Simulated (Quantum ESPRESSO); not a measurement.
**PtTeSe: 7 runs along one coordinate**

System: PtTeSe (3 atoms in the cell).
Method: Kohn-Sham DFT of a periodic cell, PBEsol, GBRV 1.5 PBEsol, no spin polarisation (Quantum ESPRESSO 7.5).

The 7 runs differ only in the geometry, by an even scaling of the cell at fixed fractional positions. The structure derives from a Materials Project entry.

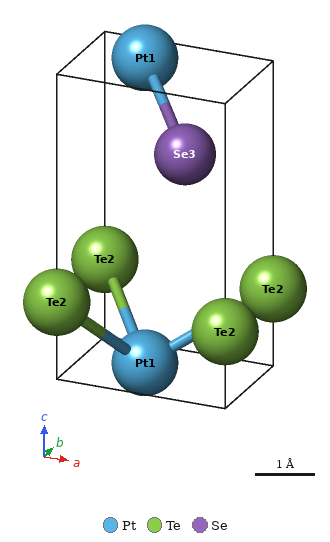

Figure 1. The structure of run 4 (ball-and-stick view of the cell of the calculation, seen slightly off an axis; atoms are numbered from 1 in the order of the input). An atom can appear more than once, as a periodic image.

## Input of run 4
```
&CONTROL
  calculation = 'scf'
  prefix = 'pwscf'
  outdir = './tmp'
  pseudo_dir = './pseudo'
  tprnfor = .true.
  tstress = .true.
  disk_io = 'low'
/
&SYSTEM
  ibrav = 0
  celldm(1) = 8
  nat = 3
  ntyp = 3
  ecutwfc = 45
  ecutrho = 360
  nbnd = 21
  occupations = 'smearing'
  smearing = 'fd'
  degauss = 0.00367493
/
&ELECTRONS
  conv_thr = 6d-10
  electron_maxstep = 120
  mixing_beta = 0.5
/
ATOMIC_SPECIES
Pt   195.0840 pt_pbesol_v1.4.uspp.F.UPF
Te   127.6000 te_pbesol_v1.uspp.F.UPF
Se    78.9710 se_pbesol_v1.uspp.F.UPF
CELL_PARAMETERS alat
  0.9230526482168   0.0000000000000   0.0000000000000
 -0.4615263241084   0.7993870423920   0.0000000000000
  0.0000000000000   0.0000000000000   1.2619625264294
ATOMIC_POSITIONS crystal
Pt     0.3333333333    0.6666666667    0.9924856600
Te     0.0000000000    0.0000000000    0.2526146700
Se     0.6666666667    0.3333333333    0.7548986700
K_POINTS automatic
8 8 5 0 0 0
```

## File pp_density.in of run 4
```
&INPUTPP
  prefix = 'pwscf'
  outdir = './tmp'
  filplot = 'density.dat'
  plot_num = 0
/
&PLOT
  nfile = 1
  filepp(1) = 'density.dat'
  iflag = 3
  output_format = 6
  fileout = 'density.cube'
/
```

## File pp_potential.in of run 4
```
&INPUTPP
  prefix = 'pwscf'
  outdir = './tmp'
  filplot = 'potential.dat'
  plot_num = 11
/
&PLOT
  nfile = 1
  filepp(1) = 'potential.dat'
  iflag = 3
  output_format = 6
  fileout = 'potential.cube'
/
```

Command:
```bash
OMP_NUM_THREADS=1 mpirun -n 2 pw.x -nk 2 -in pw.in > pw.out
OMP_NUM_THREADS=1 mpirun -n 1 pp.x -in pp_density.in > pp_density.out
OMP_NUM_THREADS=1 mpirun -n 1 pp.x -in pp_potential.in > pp_potential.out
```

Lattice vectors (Å) and fractional positions of run 4:
```
   3.907667    0.000000    0.000000
  -1.953834    3.384139    0.000000
   0.000000    0.000000    5.342414
Pt  0.333333  0.666667  0.992486
Te  0.000000  0.000000  0.252615
Se  0.666667  0.333333  0.754899
```

Run 2 has the same physical settings and fractional positions; its lattice vectors (Å) are:
```
   3.854855    0.000000    0.000000
  -1.927427    3.338402    0.000000
   0.000000    0.000000    5.270211
```

## Results, with one run withheld

```tsv
run	volume per atom (Å³)	free energy per atom, from the lowest run given (meV)	pressure (GPa)
1	22.137	18.08	5.76
2	22.608	?	?
3	23.079	0.00	0.34
4	23.550	1.98	−1.91
5	24.021	10.20	−3.90
6	24.492	23.94	−5.66
7	24.962	42.55	−7.21
```

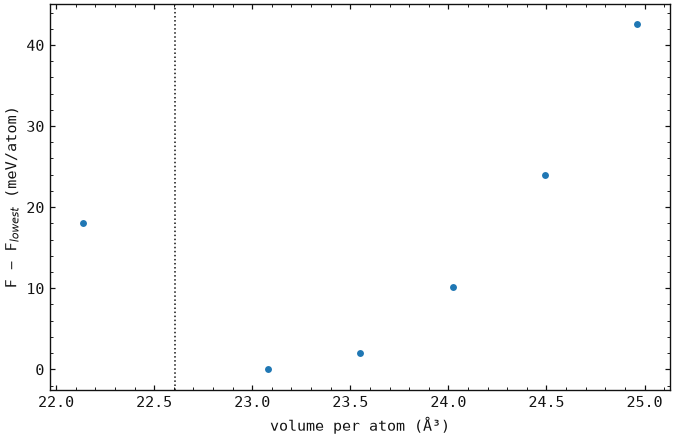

Figure 2. Free energy per atom of the runs given; the dotted line marks run 2.

Fit the runs given and predict run 2.

A cubic polynomial in V^(−2/3) (the Birch–Murnaghan form), fitted to the 6 runs given, misses them by under 0.01 meV per atom. With x = V^(−2/3) − 0.12128 Å⁻², it reads F = 3.6029 − 4270.8 x + 1.2103e+06 x² + 4.7297e+06 x³ (meV per atom). At run 2 it gives 5.07 meV per atom, and the run itself gives 5.06. The slope of the fit gives a pressure −dF/dV of 3.02 GPa there, and the run prints 2.88 GPa. The two needn't agree exactly: the fit is approximate, and the printed stress is taken on a finite basis. The fit has its minimum at 23.174 Å³ per atom, where V d²F/dV² gives 115 GPa. Cell shape and fractional positions are held, so this is the stiffness under even scaling; the relaxed bulk modulus wasn't computed and can be far lower in a crystal of layers, chains or molecules like this one.

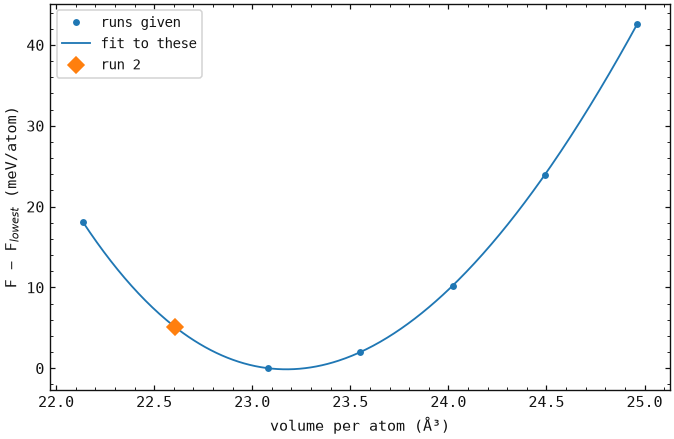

Figure 3. The fit and the withheld run.

## Some lines of the output (run 2)
```
[...]
     total energy              =    -279.39670310 Ry
     total energy              =    -280.03170384 Ry
     total energy              =    -280.35814481 Ry
     total energy              =    -280.36907053 Ry
     total energy              =    -280.36924557 Ry
     total energy              =    -280.36941602 Ry
     total energy              =    -280.36945206 Ry
     total energy              =    -280.36945529 Ry
     total energy              =    -280.36945597 Ry
     the Fermi energy is    10.8573 ev
!    total energy              =    -280.36945597 Ry
     The total energy is F=E-TS. E is the sum of the following terms:
     Computing stress (Cartesian axis) and pressure
          total   stress  (Ry/bohr**3)                   (kbar)     P=       28.83
```

Notes on the run: negative rho. Spin–orbit coupling is left out, which matters for Pt.

Run times: 7 timed runs behind this (PBEsol single point; inputs of 3 atoms) took 19 to 26 s of wall time each (median 20 s), on 2 MPI ranks of Intel Xeon 6975P-C (Granite Rapids). The hosts were shared, so the times are rough.
